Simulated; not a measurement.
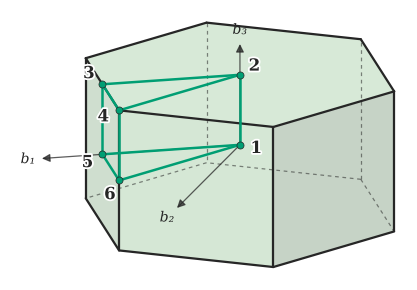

For AlP, the input geometry of an electronic-structure calculation (not necessarily at equilibrium): the first Brillouin zone of a primitive hexagonal lattice (hP; extended symbol hP2) is drawn with its special points numbered. Symmetry computed with spglib at a tolerance of 0.002 Å; standard conventional cell.

a = 3.863 Å, b = 3.863 Å, c = 6.341 Å, α = 90.00°, β = 90.00°, γ = 120.00°.

Labels and path follow the convention of Hinuma et al. (2017), as computed by seekpath; the arrows show the directions of the reciprocal primitive vectors b₁, b₂, b₃, in which coordinates are given.

Question: Give the label and coordinates of each numbered point.

Answer:
```json
{"no.": "1", "label": "Γ", "coordinates": "(0, 0, 0)"}
{"no.": "2", "label": "A", "coordinates": "(0, 0, 1/2)"}
{"no.": "3", "label": "L", "coordinates": "(1/2, 0, 1/2)"}
{"no.": "4", "label": "H", "coordinates": "(1/3, 1/3, 1/2)"}
{"no.": "5", "label": "M", "coordinates": "(1/2, 0, 0)"}
{"no.": "6", "label": "K", "coordinates": "(1/3, 1/3, 0)"}
```

The PBE single point behind this (4 atoms in its input) took 4.4 s on one thread (processor not recorded). The command was `dft run input.yaml --threads 1 --pin off --max-ram 1228MiB --backend cpu --events-out ev --progress --plain --runs-dir out`. The program was a development build.
